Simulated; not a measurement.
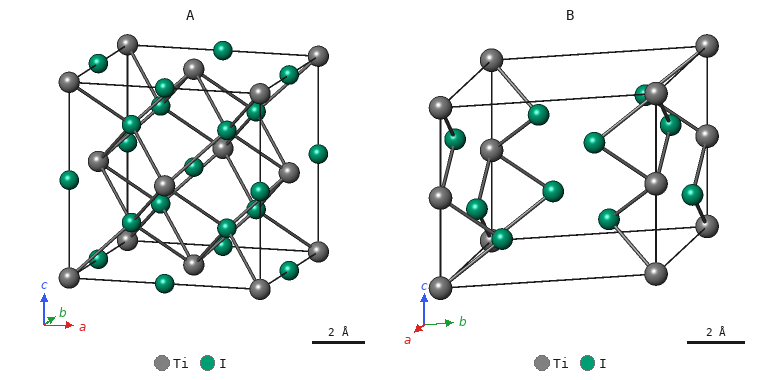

Two structures of TiI3, each relaxed to rest (conventional cells in solid outline, small ones repeated, not to one scale). Method: DFT PBE, scalar-relativistic, plane waves, PAW, with collinear spins.

**Which two forms are compared?**

A: D0₃ (BiF₃ or Fe₃Al type), Fm-3m. B: 8 atoms a cell on a primitive hexagonal lattice, P6_3/mcm.

**Compare their energies: which is lower?**

B is lower, by 1036 meV/atom at this level of theory (energies at zero smearing). Volumes: A 29.9, B 44.6 Å³/atom.

One or both may be structure types tried for this composition rather than known phases.

Time and hardware: of two timed runs behind this (PBE cell relaxation), the shorter took 77 s of wall time and the longer 3.6 min, on one thread of Arm Neoverse V1 or Intel Xeon Platinum 8488C (Sapphire Rapids). Shared hosts; development build.
